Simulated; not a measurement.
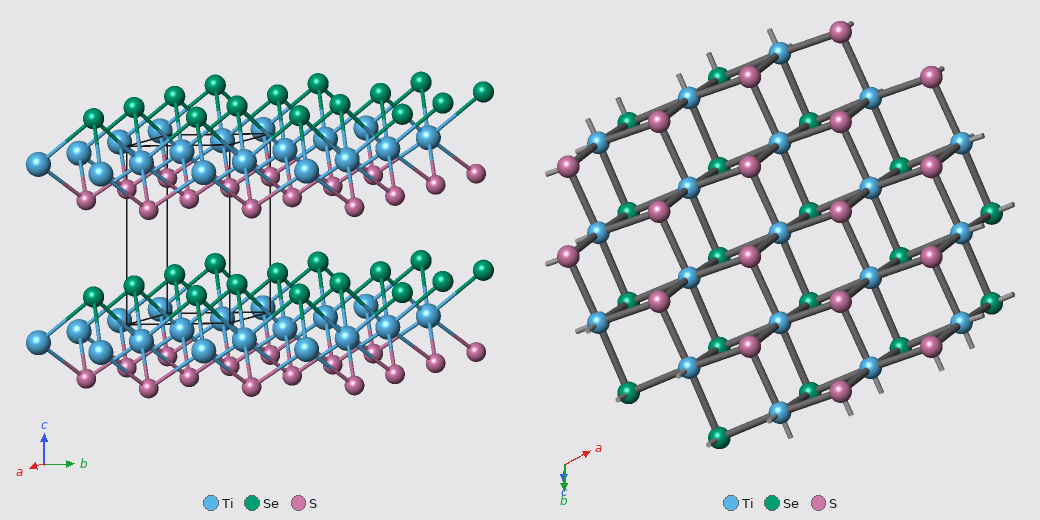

Left: the structure. Right: its underlying net. Nodes are coloured by element. One layer is drawn. Edges to nodes outside the piece are drawn as stubs.

System TiSeS (space group P3m1, No. 156); source of the atomic positions: the geometry relaxed at fixed volume with DFT PBE+D3(BJ), scalar-relativistic, plane waves, PAW.

Bonds are taken as S–Ti below 2.7 Å and Se–Ti below 2.9 Å. The graph is simplified in the usual way: terminal and isolated atoms are pruned, two-connected atoms become edges.

The result is a binodal (3,6)-connected, two-periodic (layers) net: Se and S are 3-connected nodes; Ti is a 6-connected node, in the ratio 2:1. It is the kgd net, known from the layers of CdI2 (1T type). The layers lie parallel to (001).

```csv
node,links,point symbol,coordination sequence
Se and S,3,4^3,3 12 9 24 15 36 21 48 27 60
Ti,6,4^6.6^6.8^3,6 6 18 12 30 18 42 24 54 30
```

Timing: the PBE+D3(BJ) fixed-volume relaxation behind this (3 atoms in its input) took 1.7 min of wall time on one thread of Arm Neoverse V1, with a peak memory of 0.49 GiB. The host was shared, and the program was a development build.
